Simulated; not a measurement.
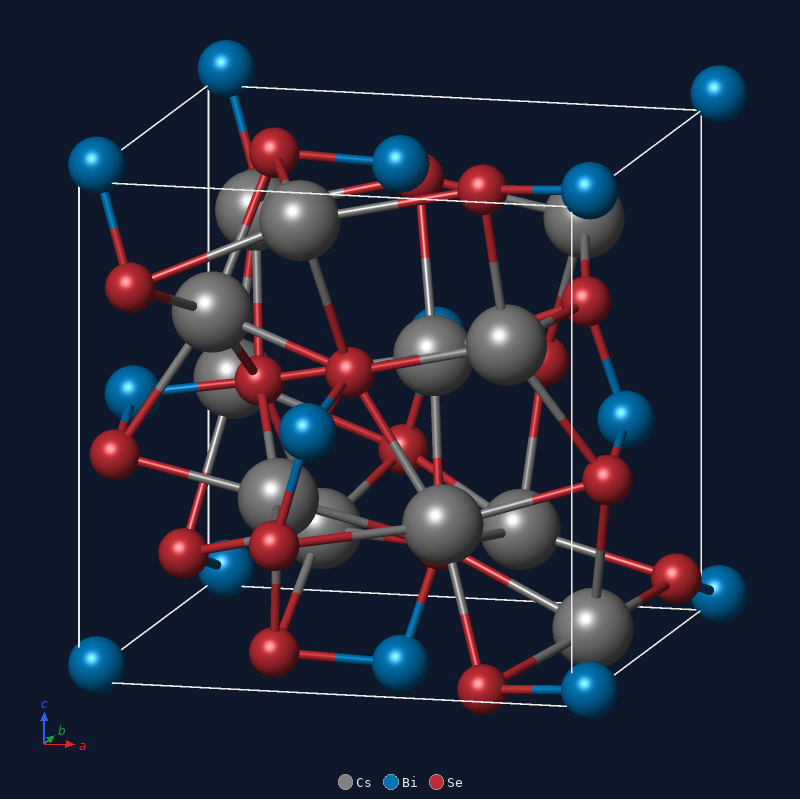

Ball-and-stick representation of a periodic structure, projected slightly off an axis. Thin lines show the conventional unit cell, with boundary atoms drawn in all their periodic places.

Edges and angles: a = 10.731 Å, b = 10.731 Å, c = 10.731 Å, α = 90.00°, β = 90.00°, γ = 90.00°.

The composition is Cs$_{3}$BiSe$_{3}$.

Which atoms are bonded to Se?

Six Cs and one Bi (about 3.6 to 4.0 Å to Cs, 2.7 Å to Bi).

To which atoms is each Cs bonded?

Six Se at about 3.6 to 4.0 Å.

How do the bonded atoms link up through the crystal?

With all bonds counted the structure is a three-dimensional framework. Leaving out the bonds to Cs, what remains is separate BiSe3 groups.

Its origin is a structure listed in the Materials Project. Earlier steps of the study may have refined or changed the cell and positions. A calculation with the program used it as input.

Cost: the run behind this (28 atoms in its input) needed 3.2 min of wall time on one thread of Arm Neoverse V2. The host was shared with other jobs. The program was a development build.
